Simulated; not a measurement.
# Nudged elastic band, with input and output: Zn₃Cd₄Te₈ (charge −2)

Zn₃Cd₄Te₈ (defect cell, 15 atoms in the cell, total charge −2), computed with DFT PBEsol, scalar-relativistic, plane waves, PAW.

The structure derives from a Materials Project entry. The run did not end well. It belongs to a series of runs on one base structure; here: band between the two ends.

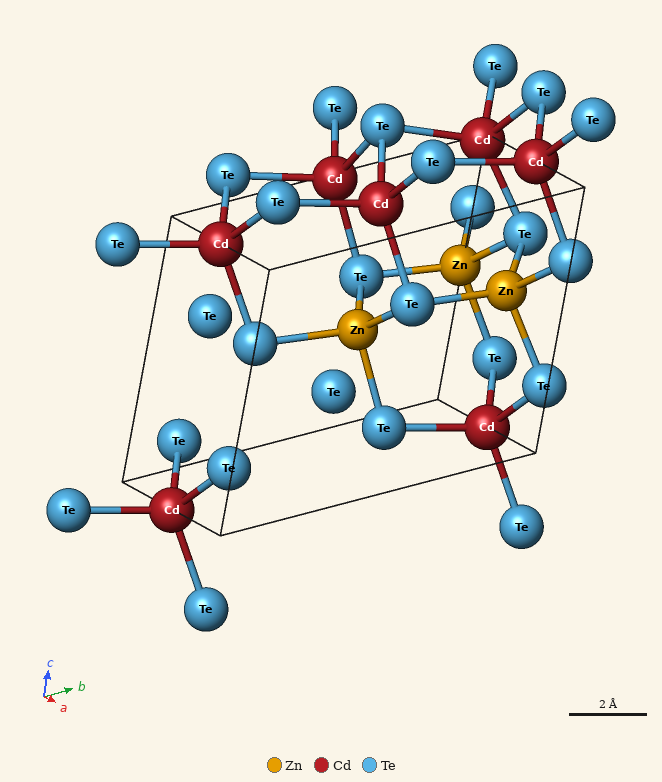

*The starting structure (ball-and-stick view of the cell of the calculation, seen slightly off an axis; bonded neighbours outside the cell are drawn too).*

### Input file
```yaml
crystal:
  lattice:
    - [4.4298956842, -7.6728043973, 0.0]
    - [8.8597913685, 0.0, 0.0]
    - [4.4298956842, -2.5576014658, 7.2861427087]
  atoms:
    - { symbol: Zn, position: [0.4866358506, 0.5149387757, 0.5118116299] }
    - { symbol: Zn, position: [1.0149387757, 0.9866358506, 0.5118116299] }
    - { symbol: Zn, position: [0.486631167, 0.986631167, 0.5117957189] }
    - { symbol: Cd, position: [0.5013736267, 0.0013736267, 0.9958577928] }
    - { symbol: Cd, position: [0.0158133465, -0.0160852785, 0.9844233272] }
    - { symbol: Cd, position: [0.4839147215, 0.5158133465, 0.9844233272] }
    - { symbol: Cd, position: [0.0157950675, 0.5157950675, 0.9844584441] }
    - { symbol: Te, position: [0.6307450043, 0.1307450043, 0.6078086706] }
    - { symbol: Te, position: [0.1252829069, 0.1451769066, 0.6042986795] }
    - { symbol: Te, position: [0.6451769066, 0.6252829069, 0.6042986795] }
    - { symbol: Te, position: [0.1252760614, 0.6252760614, 0.6043348781] }
    - { symbol: Te, position: [0.1088385729, 0.6088385729, 0.1734544429] }
    - { symbol: Te, position: [0.6228882175, 0.6144393069, 0.1397510636] }
    - { symbol: Te, position: [0.1144393069, 0.1228882175, 0.1397510636] }
    - { symbol: Te, position: [0.6229134771, 0.1229134771, 0.1397316248] }
total_charge: -2
basis:
  ecutwfc: 420
kpoints:
  mp_grid: { grid: [3, 3, 4] }
hamiltonian:
  xc: pbesol
scf:
  occupations: { method: gaussian, width: 0.05 }
output:
  forces: true
neb:
  images: 7
  f_tol: 0.05
  max_iterations: 5
  order_check: false
  final_atoms:
    - { symbol: Zn, position: [-0.0133638362, 0.514938621, 0.5118111982] }
    - { symbol: Zn, position: [0.9866314501, 0.9866314501, 0.5117953094] }
    - { symbol: Zn, position: [0.514938621, 0.9866361638, 0.5118111982] }
    - { symbol: Cd, position: [0.5158138319, -0.0160862272, 0.9844232739] }
    - { symbol: Cd, position: [0.0013732661, 0.0013732661, 0.9958588094] }
    - { symbol: Cd, position: [0.5157955759, 0.5157955759, 0.9844583667] }
    - { symbol: Cd, position: [-0.0160862272, 0.5158138319, 0.9844232739] }
    - { symbol: Te, position: [0.6252831083, 0.1451765797, 0.6042986468] }
    - { symbol: Te, position: [0.1307447977, 0.1307447977, 0.607809317] }
    - { symbol: Te, position: [0.6252762759, 0.6252762759, 0.6043348307] }
    - { symbol: Te, position: [0.1451765797, 0.6252831083, 0.6042986468] }
    - { symbol: Te, position: [0.1228886107, 0.6144390071, 0.1397505619] }
    - { symbol: Te, position: [0.6088380932, 0.6088380932, 0.1734558638] }
    - { symbol: Te, position: [0.122913855, 0.122913855, 0.1397311139] }
    - { symbol: Te, position: [0.6144390071, 0.1228886107, 0.1397505619] }
```

Machine: 4 threads of Arm Neoverse V2, 24 GiB of memory available, shared host.

Command:
```bash
dft run input.yaml --threads 4 --pin off --max-ram 9216MiB --backend cpu --events-out ev --progress --plain --runs-dir out
```

### Output
```
Warning: neb: disabling space-group detection — the band's intermediate images generally break the endpoint symmetry, so no spatial operation reduces the k-mesh or symmetrises the density, except that a semilocal band can use its path's symmetry ahead of convergence; time reversal is kept, so that k and −k are solved as one point where they differ and the mesh holds both, and exact exchange and, on two spinor components, a DFT+U term hold to it where the run has them: on two components no moment then forms, and a state that bears one, which a typed moment (crystal.atoms[].spin; refused beside efield: under a hybrid functional) reaches, can lie lower, under hf by electronvolts; crystal.symmetry.detect: false (a key that needs symmetry detection or time reversal refuses this as the deck is read) with time_reversal: false beside it drops time reversal too
Engine: dft, aarch64-unknown-linux-gnu
Pseudopotentials: kind: paw
Pseudopotential: Zn, paw, valence charge 12, recommended cutoff 420 eV (normal), Zn.paw
Pseudopotential: Cd, paw, valence charge 20, recommended cutoff 420 eV (normal), Cd.paw
Pseudopotential: Te, paw, valence charge 16, recommended cutoff 420 eV (normal), Te.paw
Functional definition: PBEsol
  exchange = pbesol_x
  correlation = pbesol_c
parallel-image band execution: 2 concurrent image workers
NEB image 0
Crystal: 15 atoms, lattice volume = 495.308 Å³
Basis set: ecut = 420 eV, 9649 PW (Γ), exchange–correlation on 120×120×120 points (8 copies of the dense FFT grid, shifted against one another)
Bands: 148, of which v1, the nominal top of the filled ones, is band 123 counted from 1 (122 counted from 0)
Symmetry: 1 space group operations
k-points: 19 of 36 (time reversal used)
Non-local potential: Zn, projectors of the file, l = 0: 2, l = 1: 2, l = 2: 3, l = 3: 1
Non-local potential: Cd, projectors of the file, l = 0: 3, l = 1: 2, l = 2: 2, l = 3: 1
Non-local potential: Te, projectors of the file, l = 0: 2, l = 1: 2, l = 2: 2, l = 3: 2
PAW form: soft (Blöchl's): semilocal exchange-correlation on the pseudo side does not see the compensation charge
PAW frozen core: Zn, regenerated for the run's functional, and the local potential with it (the file was generated under x = pbe(κ = 0.804, μ = 0.2195149727645171), c = pbe(β = 0.06672455060314922))
PAW frozen core: Cd, regenerated for the run's functional, and the local potential with it (the file was generated under x = pbe(κ = 0.804, μ = 0.2195149727645171), c = pbe(β = 0.06672455060314922))
PAW frozen core: Te, regenerated for the run's functional, and the local potential with it (the file was generated under x = pbe(κ = 0.804, μ = 0.2195149727645171), c = pbe(β = 0.06672455060314922))
PAW one-centre angular grid: Zn, 590 points (default); XC on 64 Gauss nodes
PAW one-centre angular grid: Cd, 590 points (default); XC on 64 Gauss nodes
PAW one-centre angular grid: Te, 590 points (default); XC on 64 Gauss nodes
Initial density: superposition of atomic densities (neutral atoms scaled as one to the charged cell's electrons: chi_scale 0, normalization atom), corrected by the library's trained network
Initial wavefunctions: pseudopotential atomic-orbital guess
Functional: x = pbesol(κ = 0.804, μ = 0.12345679012345678), c = pbesol(β = 0.046)
SCF iter   1: F=—  HF=-97784.001272 eV  |F-HF|=—  |Δ(HF+E_count)|=         —  Δρ=3.72e-2  dr2=6.65e0  ethr=1.77e-3  ⟨swp⟩=7.0  Hψ=10835  notcnv=0  defer=78
preconditioner: auto → Resta (q_TF=auto, 2.428 Å⁻¹)  ε∞=4.9  [insulator: Δε(μ)=0.843 eV  Ē_g=9.762 eV  σ=0.050 eV  W_gap=1.00  n_scr=112 (ndim 8)  ℏωp=19.3 eV  f_vac=0.137  D(μ)=0.00/eV (n_scr^D=0)  ε∞_Penn≈4.9]
SCF iter   2: F=—  HF=-97781.824604 eV  |F-HF|=—  |Δ(HF+E_count)|=    2.18e0  Δρ=8.00e-3  dr2=5.25e-1  ethr=1.77e-3  ⟨swp⟩=2.8  Hψ=5708  notcnv=0  defer=337
SCF iter   3: F=—  HF=-97781.614483 eV  |F-HF|=—  |Δ(HF+E_count)|=   2.10e-1  Δρ=5.71e-3  dr2=2.05e-1  ethr=2.13e-4  ⟨swp⟩=2.9  Hψ=4213  notcnv=0  defer=330
SCF iter   4: F=—  HF=-97781.550953 eV  |F-HF|=—  |Δ(HF+E_count)|=   6.35e-2  Δρ=2.35e-3  dr2=3.74e-2  ethr=8.35e-5  ⟨swp⟩=2.0  Hψ=3367  notcnv=0  defer=330
SCF iter   5: F=—  HF=-97781.543107 eV  |F-HF|=—  |Δ(HF+E_count)|=   7.85e-3  Δρ=9.24e-4  dr2=4.41e-3  ethr=1.52e-5  ⟨swp⟩=2.0  Hψ=4383  notcnv=0  defer=330
SCF iter   6: F=—  HF=-97781.543725 eV  |F-HF|=—  |Δ(HF+E_count)|=   6.17e-4  Δρ=2.35e-4  dr2=3.89e-4  ethr=1.79e-6  ⟨swp⟩=2.0  Hψ=3743  notcnv=0  defer=330
SCF iter   7: F=—  HF=-97781.543945 eV  |F-HF|=—  |Δ(HF+E_count)|=   2.20e-4  Δρ=1.24e-4  dr2=9.53e-5  ethr=1.58e-7  ⟨swp⟩=2.0  Hψ=3675  notcnv=0  defer=330
SCF iter   8: F=—  HF=-97781.543702 eV  |F-HF|=—  |Δ(HF+E_count)|=   2.43e-4  Δρ=3.05e-5  dr2=4.10e-6  ethr=3.87e-8  ⟨swp⟩=2.0  Hψ=3755  notcnv=0  defer=330
SCF iter   9: F=—  HF=-97781.543705 eV  |F-HF|=—  |Δ(HF+E_count)|=   3.64e-6  Δρ=9.45e-6  dr2=4.74e-7  ethr=1.66e-9  ⟨swp⟩=2.0  Hψ=3736  notcnv=0  defer=330
SCF iter  10: F=—  HF=-97781.543706 eV  |F-HF|=—  |Δ(HF+E_count)|=   5.30e-7  Δρ=8.32e-6  dr2=2.55e-7  ethr=4.07e-11  ⟨swp⟩=5.0  Hψ=9500  notcnv=0
SCF iter  11: F=-97781.543706 eV  HF=-97781.543706 eV  |F-HF|=4.46e-8  |Δ(HF+E_count)|=   3.99e-8  Δρ=3.43e-6  dr2=4.77e-8  ethr=4.07e-11  ⟨swp⟩=3.0  Hψ=10025  notcnv=0
SCF 1 converged in 11 iterations: F = -97781.543706 eV  dr2 = 4.77e-8
  greatest PAW one-centre occupation: 1.000 electrons in one spin orbital (limit 2), on the Cd atom at site 5 (counted from 0), in its partial waves of l = 0
NSCF: frozen V_eff on 19 k-points
NEB image 8
SCF iter   1: F=—  HF=-97784.001274 eV  |F-HF|=—  |Δ(HF+E_count)|=         —  Δρ=3.72e-2  dr2=6.65e0  ethr=1.77e-3  ⟨swp⟩=7.1  Hψ=10879  notcnv=0  defer=79
SCF iter   2: F=—  HF=-97781.824627 eV  |F-HF|=—  |Δ(HF+E_count)|=    2.18e0  Δρ=8.00e-3  dr2=5.25e-1  ethr=1.77e-3  ⟨swp⟩=2.8  Hψ=5703  notcnv=0  defer=337
SCF iter   3: F=—  HF=-97781.614533 eV  |F-HF|=—  |Δ(HF+E_count)|=   2.10e-1  Δρ=5.71e-3  dr2=2.05e-1  ethr=2.13e-4  ⟨swp⟩=2.9  Hψ=4216  notcnv=0  defer=330
SCF iter   4: F=—  HF=-97781.551005 eV  |F-HF|=—  |Δ(HF+E_count)|=   6.35e-2  Δρ=2.35e-3  dr2=3.74e-2  ethr=8.35e-5  ⟨swp⟩=2.0  Hψ=3367  notcnv=0  defer=330
SCF iter   5: F=—  HF=-97781.543116 eV  |F-HF|=—  |Δ(HF+E_count)|=   7.89e-3  Δρ=9.24e-4  dr2=4.41e-3  ethr=1.52e-5  ⟨swp⟩=2.0  Hψ=4383  notcnv=0  defer=330
SCF iter   6: F=—  HF=-97781.543742 eV  |F-HF|=—  |Δ(HF+E_count)|=   6.25e-4  Δρ=2.35e-4  dr2=3.90e-4  ethr=1.79e-6  ⟨swp⟩=2.0  Hψ=3743  notcnv=0  defer=330
SCF iter   7: F=—  HF=-97781.543956 eV  |F-HF|=—  |Δ(HF+E_count)|=   2.14e-4  Δρ=1.24e-4  dr2=9.53e-5  ethr=1.58e-7  ⟨swp⟩=2.0  Hψ=3675  notcnv=0  defer=330
SCF iter   8: F=—  HF=-97781.543702 eV  |F-HF|=—  |Δ(HF+E_count)|=   2.54e-4  Δρ=3.04e-5  dr2=4.08e-6  ethr=3.87e-8  ⟨swp⟩=2.0  Hψ=3755  notcnv=0  defer=330
SCF iter   9: F=—  HF=-97781.543706 eV  |F-HF|=—  |Δ(HF+E_count)|=   3.63e-6  Δρ=9.03e-6  dr2=4.53e-7  ethr=1.66e-9  ⟨swp⟩=2.1  Hψ=3827  notcnv=0  defer=330
SCF iter  10: F=—  HF=-97781.543706 eV  |F-HF|=—  |Δ(HF+E_count)|=   4.83e-7  Δρ=5.82e-6  dr2=1.55e-7  ethr=4.07e-11  ⟨swp⟩=5.0  Hψ=9514  notcnv=0
SCF iter  11: F=-97781.543706 eV  HF=-97781.543706 eV  |F-HF|=4.22e-8  |Δ(HF+E_count)|=   2.85e-8  Δρ=3.11e-6  dr2=3.56e-8  ethr=4.07e-11  ⟨swp⟩=5.0  Hψ=9007  notcnv=0
SCF 2 converged in 11 iterations: F = -97781.543706 eV  dr2 = 3.56e-8
  greatest PAW one-centre occupation: 1.000 electrons in one spin orbital (limit 2), on the Cd atom at site 3 (counted from 0), in its partial waves of l = 0
NSCF: frozen V_eff on 19 k-points
NEB end point (image 0): max|allowed force component| = 1.955e-2 eV/Å (the criterion of neb.relax_end_points is 1.000e-2)
NEB end point (image 8): max|allowed force component| = 1.956e-2 eV/Å (the criterion of neb.relax_end_points is 1.000e-2)
```

### Outcome

```csv
quantity,value
outcome,stopped at the time limit
wall time,13 min (CPU time 41 min)
peak memory,4.9 GiB
```

### Diagnosis

The run was cut off by its time limit, so the output is incomplete.
